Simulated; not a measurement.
Run report: ZrO, geometry relaxation

- system: ZrO (Fm-3m, 2 atoms in the cell)
- method: DFT PBE, scalar-relativistic, plane waves, PAW, no spin polarisation

The structure was made by swapping elements on the sites of another compound; it need not be a known phase. It belongs to a series of runs on one base structure; here: N -> O on all its sites, cell and atoms relaxed.

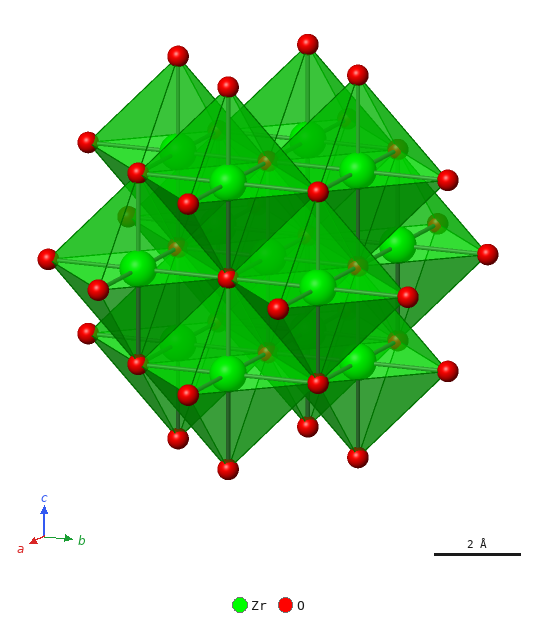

The input geometry (polyhedral view of the cell 4 times as large as that of the calculation, set on its symmetry axes, seen slightly off an axis; polyhedra are completed across the faces of the cell).

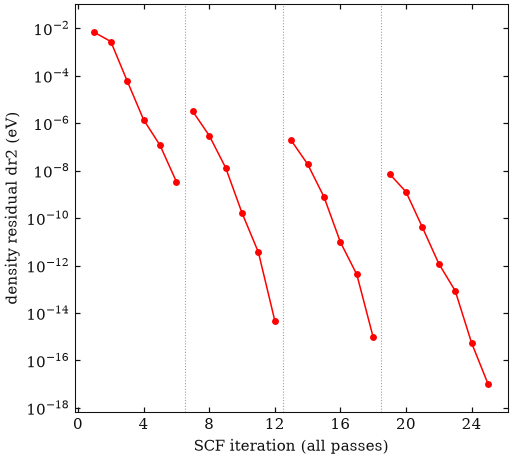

Convergence of the self-consistent field: density residual dr2 against the SCF iteration. The dotted lines part the SCF passes of the relaxation: geometry steps, rejected trials and re-solves on a re-selected basis. The passes take 6, 6, 6 and 7 iterations.

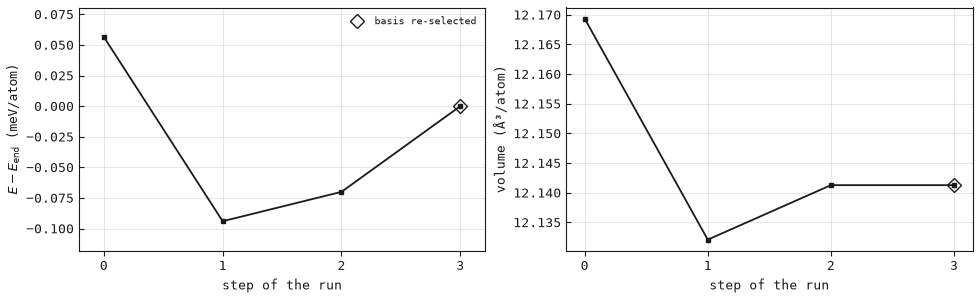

Progress of the relaxation, step by step (the first geometry is step 0 here and step 1 in the log). No atom moves by more than 0.005 Å relative to the cell. Cell: a = b = c 4.600 → 4.597 Å (−0.1 %). Volume −0.2 %. The space group stays Fm-3m (No. 225). The energy falls by 0.1 meV per atom in 2 geometry steps. All forces vanish by symmetry, so only the cell relaxes. Pressure: −0.46 GPa at the start and −0.01 GPa at the end. A last SCF at the same geometry on a re-selected plane-wave basis shifts the energy by +0.1 meV per atom.

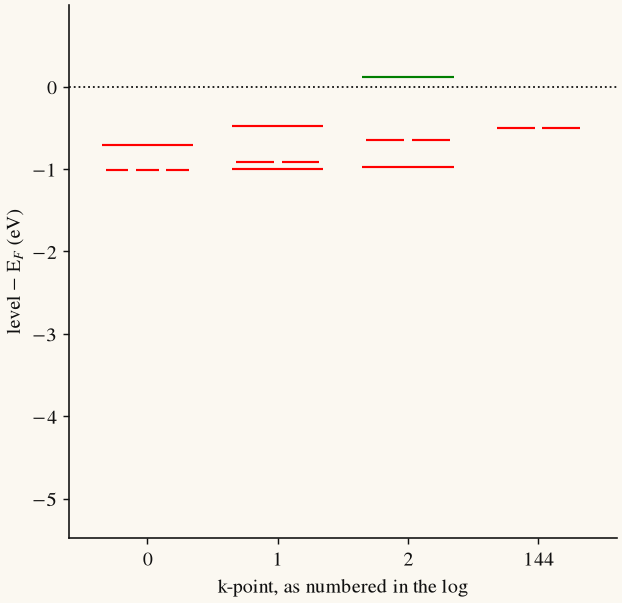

Kohn–Sham levels near the Fermi level (dotted) at the few k-points that the log prints; levels within 0.02 eV of each other stand side by side. The system is metallic on the full mesh.

These pictures come from the run below.

## Input file
```yaml
crystal:
  lattice:
    - [0.0, 2.3001490755, 2.3001490755]
    - [2.3001490755, 0.0, 2.3001490755]
    - [2.3001490755, 2.3001490755, 0.0]
  atoms:
    - { symbol: Zr, position: [0.5, 0.5, 0.5] }
    - { symbol: O, position: [0.0, 0.0, 0.0] }
basis:
  ecutwfc: 420
kpoints:
  mp_grid: { grid: [16, 16, 16] }
hamiltonian:
  xc: pbe
scf:
  occupations: { method: gaussian, width: 0.1 }
output:
  forces: true
  stress: true
  eigenvalues: true
relax:
  adjacent_minimum: "off"
  f_tol: 0.01
  max_steps: 60
  cell: { stress_tol: 0.1 }
```

Launch command:
```bash
dft run input.yaml --threads 1 --pin off --max-ram 2560MiB --backend cpu --events-out ev --progress --plain --runs-dir out
```

## The program's output
```
Engine: dft, x86_64-unknown-linux-gnu
Pseudopotentials: kind: paw
Pseudopotential: Zr, paw, valence charge 12, recommended cutoff 420 eV (normal), Zr.paw
Pseudopotential: O, paw, valence charge 6, recommended cutoff 420 eV (normal), O.paw
Functional definition: PBE
  parameter kappa = 0.804
  parameter beta = 0.06672455060314922
  exchange = pbe_x(kappa = kappa, mu = beta*pi^2/3)
  correlation = pbe_c(beta = beta)
Crystal: 2 atoms, lattice volume = 24.339 Å³
Basis set: ecut = 420 eV, 531 PW (Γ), exchange–correlation on 48×48×48 points (8 copies of the dense FFT grid, shifted against one another)
Bands: 13, of which v1, the nominal top of the filled ones, is band 9 counted from 1 (8 counted from 0)
Symmetry: 48 space group operations
Space group: Fm-3m (ITA 225), of the structure as read, at distance tolerance 2.9e-5 Å
k-points: 145 of 4096
Non-local potential: Zr, projectors of the file, l = 0: 3, l = 1: 2, l = 2: 2, l = 3: 2
Non-local potential: O, projectors of the file, l = 0: 2, l = 1: 2, l = 2: 1
PAW form: soft (Blöchl's): semilocal exchange-correlation on the pseudo side does not see the compensation charge
PAW one-centre angular grid: Zr, 590 points (default); XC on 64 Gauss nodes
PAW one-centre angular grid: O, 110 points (default); XC on 64 Gauss nodes
Initial density: superposition of atomic densities (neutral atoms: chi_scale 0, normalization atom), corrected by the library's trained network
Initial wavefunctions: pseudopotential atomic-orbital guess
Functional: x = pbe(κ = 0.804, μ = 0.2195149727645171), c = pbe(β = 0.06672455060314922)
SCF iter   1: F=—  HF=-4753.322948 eV  |F-HF|=—  |Δ(HF+E_count)|=         —  Δρ=5.34e-3  dr2=6.76e-3  ethr=1.77e-3  ⟨swp⟩=5.0  Hψ=9108  notcnv=0
preconditioner: auto → none  [metal: Δε(μ)=0.016 eV  Ē_g=18.666 eV  σ=0.100 eV  W_gap=0.09  n_scr=8 (ndim 8)  ℏωp=30.1 eV  f_vac=0.000  D(μ)=0.85/eV (n_scr^D=8)  sad-step TF]
SCF iter   2: F=—  HF=-4753.321958 eV  |F-HF|=—  |Δ(HF+E_count)|=   9.90e-4  Δρ=3.19e-3  dr2=2.78e-3  ethr=3.75e-5  ⟨swp⟩=1.0  Hψ=3058  notcnv=0
SCF iter   3: F=—  HF=-4753.321476 eV  |F-HF|=—  |Δ(HF+E_count)|=   4.82e-4  Δρ=5.68e-4  dr2=6.03e-5  ethr=1.54e-5  ⟨swp⟩=2.1  Hψ=2306  notcnv=0
SCF iter   4: F=—  HF=-4753.321448 eV  |F-HF|=—  |Δ(HF+E_count)|=   2.81e-5  Δρ=1.18e-4  dr2=1.41e-6  ethr=3.35e-7  ⟨swp⟩=2.0  Hψ=3124  notcnv=0
SCF iter   5: F=—  HF=-4753.321449 eV  |F-HF|=—  |Δ(HF+E_count)|=   7.18e-7  Δρ=2.83e-5  dr2=1.18e-7  ethr=7.83e-9  ⟨swp⟩=2.1  Hψ=3198  notcnv=0
SCF iter   6: F=-4753.321449 eV  HF=-4753.321449 eV  |F-HF|=2.21e-9  |Δ(HF+E_count)|=   1.56e-8  Δρ=4.67e-6  dr2=3.44e-9  ethr=5.56e-10  ⟨swp⟩=4.1  Hψ=5635  notcnv=0
SCF 1 converged in 6 iterations: F = -4753.321449 eV  dr2 = 3.44e-9
  greatest PAW one-centre occupation: 0.996 electrons in one spin orbital (limit 2), on the Zr atom at site 0 (counted from 0), in its partial waves of l = 0
relax step   1: F+E_penalty+E_count = -4753.32144854 eV  Δ(F+E_penalty+E_count) = +0.000e0 eV  max|allowed force component| = 1.653e-29 eV/Å  Δτ_max = 0.0000 Å  P = -0.464 GPa  Ω = 24.339 Å³  (6 SCF iters, dr2 threshold 1.00e-7 eV, accepted)
Crystal: 2 atoms, lattice volume = 24.264 Å³
Basis set: ecut = 420 eV, 459 PW (Γ), exchange–correlation on 48×48×48 points (8 copies of the dense FFT grid, shifted against one another)
Initial density: handed on by an earlier stage of this run
Initial wavefunctions: those handed on with the density
iter 1 solved again at ethr=2.20e-8 eV; its pass at ethr=3.10e-3 eV (dr2=3.96e-6 eV) is discarded
SCF iter   1: F=—  HF=-4753.321758 eV  |F-HF|=—  |Δ(HF+E_count)|=         —  Δρ=1.63e-4  dr2=3.14e-6  ethr=2.20e-8  ⟨swp⟩=2.0  Hψ=11493  notcnv=0
preconditioner: auto → none  [metal: Δε(μ)=0.030 eV  Ē_g=18.710 eV  σ=0.100 eV  W_gap=0.17  n_scr=8 (ndim 8)  ℏωp=30.2 eV  f_vac=0.000  D(μ)=0.86/eV (n_scr^D=8)]
SCF iter   2: F=—  HF=-4753.321750 eV  |F-HF|=—  |Δ(HF+E_count)|=   7.94e-6  Δρ=5.58e-5  dr2=3.03e-7  ethr=1.74e-8  ⟨swp⟩=2.6  Hψ=3108  notcnv=0
iter 3 did not close the SCF: its close was put off for the readings that it lacked (scf_convergence_deferred on its scf_iter line)
SCF iter   3: F=-4753.321750 eV  HF=-4753.321750 eV  |F-HF|=1.04e-8  |Δ(HF+E_count)|=   6.34e-8  Δρ=1.23e-5  dr2=1.35e-8  ethr=1.68e-9  ⟨swp⟩=2.2  Hψ=3045  notcnv=0
iter 4 did not close the SCF: its close was put off for the readings that it lacked (scf_convergence_deferred on its scf_iter line)
SCF iter   4: F=-4753.321750 eV  HF=-4753.321750 eV  |F-HF|=9.00e-11  |Δ(HF+E_count)|=   1.19e-8  Δρ=1.30e-6  dr2=1.67e-10  ethr=7.49e-11  ⟨swp⟩=2.9  Hψ=3616  notcnv=0
iter 5 did not close the SCF: its close was put off for the readings that it lacked (scf_convergence_deferred on its scf_iter line)
SCF iter   5: F=-4753.321750 eV  HF=-4753.321750 eV  |F-HF|=4.55e-12  |Δ(HF+E_count)|=  1.36e-10  Δρ=1.45e-7  dr2=3.62e-12  ethr=1.00e-12  ⟨swp⟩=2.6  Hψ=2911  notcnv=0
SCF iter   6: F=-4753.321750 eV  HF=-4753.321750 eV  |F-HF|=0.00e0  |Δ(HF+E_count)|=  1.82e-12  Δρ=1.01e-8  dr2=4.79e-15  ethr=1.00e-12  ⟨swp⟩=1.0  Hψ=4350  notcnv=0
SCF 2 converged in 6 iterations: F = -4753.321750 eV  dr2 = 4.79e-15
relax step   2: F+E_penalty+E_count = -4753.32174973 eV  Δ(F+E_penalty+E_count) = -3.012e-4 eV  max|allowed force component| = 1.448e-29 eV/Å  Δτ_max = 0.0000 Å  P = +0.152 GPa  Ω = 24.264 Å³  energy of the carried Pulay correction = +2.284e-4 eV  (6 SCF iters, dr2 threshold 2.00e-7 eV, accepted)
Crystal: 2 atoms, lattice volume = 24.283 Å³
iter 1 solved again at ethr=1.33e-9 eV; its pass at ethr=3.10e-3 eV (dr2=2.40e-7 eV) is discarded
SCF iter   1: F=—  HF=-4753.321709 eV  |F-HF|=—  |Δ(HF+E_count)|=         —  Δρ=4.01e-5  dr2=1.88e-7  ethr=1.33e-9  ⟨swp⟩=2.0  Hψ=11496  notcnv=0
preconditioner: auto → none  [metal: Δε(μ)=0.030 eV  Ē_g=18.705 eV  σ=0.100 eV  W_gap=0.17  n_scr=8 (ndim 8)  ℏωp=30.1 eV  f_vac=0.000  D(μ)=0.86/eV (n_scr^D=8)]
iter 2 did not close the SCF: its close was put off for the readings that it lacked (scf_convergence_deferred on its scf_iter line)
SCF iter   2: F=-4753.321702 eV  HF=-4753.321702 eV  |F-HF|=2.92e-9  |Δ(HF+E_count)|=   7.40e-6  Δρ=1.41e-5  dr2=1.89e-8  ethr=1.04e-9  ⟨swp⟩=2.1  Hψ=2659  notcnv=0
iter 3 did not close the SCF: its close was put off for the readings that it lacked (scf_convergence_deferred on its scf_iter line)
SCF iter   3: F=-4753.321702 eV  HF=-4753.321702 eV  |F-HF|=5.93e-10  |Δ(HF+E_count)|=   4.36e-9  Δρ=2.94e-6  dr2=7.82e-10  ethr=1.05e-10  ⟨swp⟩=2.2  Hψ=2907  notcnv=0
iter 4 did not close the SCF: its close was put off for the readings that it lacked (scf_convergence_deferred on its scf_iter line)
SCF iter   4: F=-4753.321702 eV  HF=-4753.321702 eV  |F-HF|=4.55e-12  |Δ(HF+E_count)|=  6.83e-10  Δρ=3.03e-7  dr2=9.72e-12  ethr=4.35e-12  ⟨swp⟩=2.7  Hψ=3452  notcnv=0
iter 5 did not close the SCF: its close was put off for the readings that it lacked (scf_convergence_deferred on its scf_iter line)
SCF iter   5: F=-4753.321702 eV  HF=-4753.321702 eV  |F-HF|=9.09e-13  |Δ(HF+E_count)|=  7.28e-12  Δρ=5.11e-8  dr2=4.21e-13  ethr=1.00e-12  ⟨swp⟩=1.0  Hψ=1885  notcnv=0
SCF iter   6: F=-4753.321702 eV  HF=-4753.321702 eV  |F-HF|=9.09e-13  |Δ(HF+E_count)|=  1.82e-12  Δρ=3.60e-9  dr2=9.44e-16  ethr=1.00e-12  ⟨swp⟩=1.0  Hψ=4350  notcnv=0
SCF 3 converged in 6 iterations: F = -4753.321702 eV  dr2 = 9.44e-16
relax step   3: F+E_penalty+E_count = -4753.32170210 eV  Δ(F+E_penalty+E_count) = +4.763e-5 eV  max|allowed force component| = 1.413e-29 eV/Å  Δτ_max = 0.0000 Å  P = -0.000 GPa  Ω = 24.283 Å³  energy of the carried Pulay correction = +1.721e-4 eV  (6 SCF iters, dr2 threshold 5.79e-8 eV, accepted)
Initial wavefunctions: pseudopotential atomic-orbital guess (no wavefunctions were taken with the density)
iter 1 solved again at ethr=4.87e-8 eV; its pass at ethr=3.10e-3 eV (dr2=8.77e-6 eV) is discarded
SCF iter   1: F=—  HF=-4753.321569 eV  |F-HF|=—  |Δ(HF+E_count)|=         —  Δρ=1.40e-5  dr2=7.28e-9  ethr=4.87e-8  ⟨swp⟩=3.0  Hψ=14492  notcnv=0
SCF iter   2: F=—  HF=-4753.321562 eV  |F-HF|=—  |Δ(HF+E_count)|=   7.62e-6  Δρ=6.69e-6  dr2=1.28e-9  ethr=4.04e-11  ⟨swp⟩=2.0  Hψ=3214  notcnv=0
iter 3 did not close the SCF: its close was put off for the readings that it lacked (scf_convergence_deferred on its scf_iter line)
SCF iter   3: F=-4753.321562 eV  HF=-4753.321562 eV  |F-HF|=8.82e-11  |Δ(HF+E_count)|=   2.86e-9  Δρ=1.06e-6  dr2=4.09e-11  ethr=7.12e-12  ⟨swp⟩=2.0  Hψ=2489  notcnv=0
iter 4 did not close the SCF: its close was put off for the readings that it lacked (scf_convergence_deferred on its scf_iter line)
SCF iter   4: F=-4753.321562 eV  HF=-4753.321562 eV  |F-HF|=9.09e-13  |Δ(HF+E_count)|=  9.46e-11  Δρ=1.12e-7  dr2=1.20e-12  ethr=1.00e-12  ⟨swp⟩=2.0  Hψ=2810  notcnv=0
iter 5 did not close the SCF: its close was put off for the readings that it lacked (scf_convergence_deferred on its scf_iter line)
SCF iter   5: F=-4753.321562 eV  HF=-4753.321562 eV  |F-HF|=9.09e-13  |Δ(HF+E_count)|=  9.09e-13  Δρ=3.74e-8  dr2=8.63e-14  ethr=1.00e-12  ⟨swp⟩=1.0  Hψ=1885  notcnv=0
iter 6 did not close the SCF: its close was put off for the readings that it lacked (scf_convergence_deferred on its scf_iter line)
SCF iter   6: F=-4753.321562 eV  HF=-4753.321562 eV  |F-HF|=9.09e-13  |Δ(HF+E_count)|=  9.09e-13  Δρ=2.62e-9  dr2=5.46e-16  ethr=1.00e-12  ⟨swp⟩=1.0  Hψ=1885  notcnv=0
SCF iter   7: F=-4753.321562 eV  HF=-4753.321562 eV  |F-HF|=9.09e-13  |Δ(HF+E_count)|=  9.09e-13  Δρ=3.97e-10  dr2=1.03e-17  ethr=1.00e-12  ⟨swp⟩=1.0  Hψ=4354  notcnv=0
SCF 4 converged in 7 iterations: F = -4753.321562 eV  dr2 = 1.03e-17
relax step   4: F+E_penalty+E_count = -4753.32156150 eV  Δ(F+E_penalty+E_count) = +1.406e-4 eV  max|allowed force component| = 6.409e-30 eV/Å  Δτ_max = 0.0000 Å  P = -0.012 GPa  Ω = 24.283 Å³  stress off target by 1.24e-2 GPa  SCF on the basis re-selected at this cell (its energy is not comparable with the rows above)  (7 SCF iters)
basis re-selected at this cell: Δ(F+E_penalty+E_count) = +1.406e-4 eV, ΔP = -0.012 GPa vs the last step (what re-selecting the basis moved, of the pressure what is left beyond the Pulay correction that the steps carried, after the strain that the cell walked since its last selection, with what the two solves' SCF thresholds leave and, on support functions, any second-order correction that the steps lacked; it is no measure of the basis error at this ecutwfc). This SCF's stress stands 1.24e-2 GPa from its target on what of the cell is left free (relax.cell.stress_tol is 1.00e-1 GPa) and its largest allowed force component is 6.41e-30 eV/Å (relax.f_tol is 1.00e-2 eV/Å): within both
SCF converged after 7 iterations
Free energy (F): -4753.321562 eV
Harris-Foulkes:  -4753.321562 eV  (|F-HF|=9.09e-13)
Internal energy: -4753.317248 eV  (E = F + TS)
E sigma→0 (E₀):  -4753.319405 eV
Entropy (-TS):   -0.004314 eV (-2.157 meV/atom)
Fermi energy:    18.262443 eV
--- Per-component energies (eV) ---
  E_band       = -30.361333
  E_kinetic    = 513.178671
  E_local      = -745.184198  (includes V_loc(G=0)·N_el)
  E_nonlocal   = 127.641262
  E_hartree    = 238.769271
  E_xc         = -237.323107
  E_vxc        = -287.785402  (∫ρ·V_xc dr)
  E_paw        = -3112.002965  (= ΣΔE_a)
  E_vpaw       = -115.752676  (= ΣTr[D̂ρ^β])
  E_aug_tail   = 0.002467  (compensation charges beyond the density's cutoff)
  E_ewald      = -1538.398649
  E_smearing   = -0.004314  (= −TS)
  E_closure    = 0.000000  (closes the sum)
  Σ components = -4753.321562   (vs F -4753.321562, Δ=0.00e0)
--- Forces (eV/Å), atoms counted from 1 ---
  atom   1  Zr     0.00000000    -0.00000000    -0.00000000
  atom   2  O     -0.00000000     0.00000000    -0.00000000
  max |Σ_I F_I| component: 1.24e-29 eV/Å
--- Stress (GPa, compression-positive) ---
       -0.012389      -0.000000      -0.000000
       -0.000000      -0.012389       0.000000
       -0.000000       0.000000      -0.012389
  P = ⅓ Tr σ = -0.0124 GPa (-0.124 kbar)
--- Band table (eV; the first three rows and the last of 145) ---
  k-point 0: bands = ["-31.9062", "-9.5514", "-9.5514", "-9.5514", "-3.4826", "12.3060", "12.3060", "12.3060", "17.2562", "17.2562", "17.2562", "17.5567", "19.3075"]
  k-point 1: bands = ["-31.9009", "-9.6126", "-9.5548", "-9.5548", "-3.4173", "12.1087", "12.2007", "12.2007", "17.2610", "17.3492", "17.3492", "17.7847", "19.4785"]
  k-point 2: bands = ["-31.8859", "-9.7807", "-9.5645", "-9.5645", "-3.2377", "11.6072", "11.9208", "11.9208", "17.2931", "17.6181", "17.6181", "18.3864", "19.9519"]
  k-point 144: bands = ["-31.7204", "-10.1870", "-10.1870", "-10.0501", "-2.8316", "10.4770", "11.2416", "11.2416", "17.7622", "17.7622", "20.7636", "22.1096", "22.9977"]
--- Relaxed structure (3 steps of the walk, 3 accepted, 1 SCFs on fresh bases) ---
  F+E_penalty+E_count = -4753.32156150 eV   max|allowed force component| = 6.409e-30 eV/Å   (the final SCF, on the basis selected at the relaxed cell)
  cell:  # Å, volume = 24.2825 Å³
    - [1.5286116098686768e-33, 2.2983776674686816, 2.2983776674686816]
    - [2.2983776674686816, 1.0700281269080738e-33, 2.2983776674686816]
    - [2.2983776674686816, 2.2983776674686816, 1.8343339318424123e-33]
  atoms:
    - { symbol: Zr, position: [0.5, 0.5, 0.5] }
    - { symbol: O, position: [2.55525688265372e-38, -3.407009176514662e-38, -3.407009177069941e-38] }
```

## Trajectory as extended XYZ (Å, eV, eV/Å), 4 frames, from step=1 to step=4
```
2
Lattice="0.0000 2.3001 2.3001 2.3001 0.0000 2.3001 2.3001 2.3001 0.0000" Properties=species:S:1:pos:R:3:forces:R:3 step=1 energy=-4753.32145 pressure_GPa=-0.46
Zr    2.3001    2.3001    2.3001    0.0000   0.0000   0.0000
O     0.0000    0.0000    0.0000    0.0000   0.0000   0.0000
2
Lattice="0.0000 2.2978 2.2978 2.2978 0.0000 2.2978 2.2978 2.2978 0.0000" Properties=species:S:1:pos:R:3:forces:R:3 step=2 energy=-4753.32175 pressure_GPa=0.15
Zr    2.2978    2.2978    2.2978    0.0000   0.0000   0.0000
O     0.0000    0.0000    0.0000    0.0000   0.0000   0.0000
2
Lattice="0.0000 2.2984 2.2984 2.2984 0.0000 2.2984 2.2984 2.2984 0.0000" Properties=species:S:1:pos:R:3:forces:R:3 step=3 energy=-4753.32170 pressure_GPa=-0.00
Zr    2.2984    2.2984    2.2984    0.0000   0.0000   0.0000
O     0.0000    0.0000    0.0000    0.0000   0.0000   0.0000
2
Lattice="0.0000 2.2984 2.2984 2.2984 0.0000 2.2984 2.2984 2.2984 0.0000" Properties=species:S:1:pos:R:3:forces:R:3 step=4 energy=-4753.32156 pressure_GPa=-0.01
Zr    2.2984    2.2984    2.2984    0.0000   0.0000   0.0000
O     0.0000    0.0000    0.0000    0.0000   0.0000   0.0000
```

## Results in brief

- outcome: converged
- space group (tolerance 0.01 Å): Fm-3m (225)
- electrons treated: 18
- free energy: −4753.3216 eV
- Fermi energy: 18.262 eV
- gap on the k-point mesh: none (metallic)
- pressure: −0.01 GPa
- final volume: 24.28 Å³
- largest force (length of the vector) at the end: under 0.001 eV/Å
- final cell: a = 3.250 Å, b = 3.250 Å, c = 3.250 Å, α = 60.00°, β = 60.00°, γ = 60.00°
- hardware: 1 thread of AMD EPYC (Zen 3), 32 GiB of memory available, shared host
- wall time: 12 s
- peak memory: 0.41 GiB
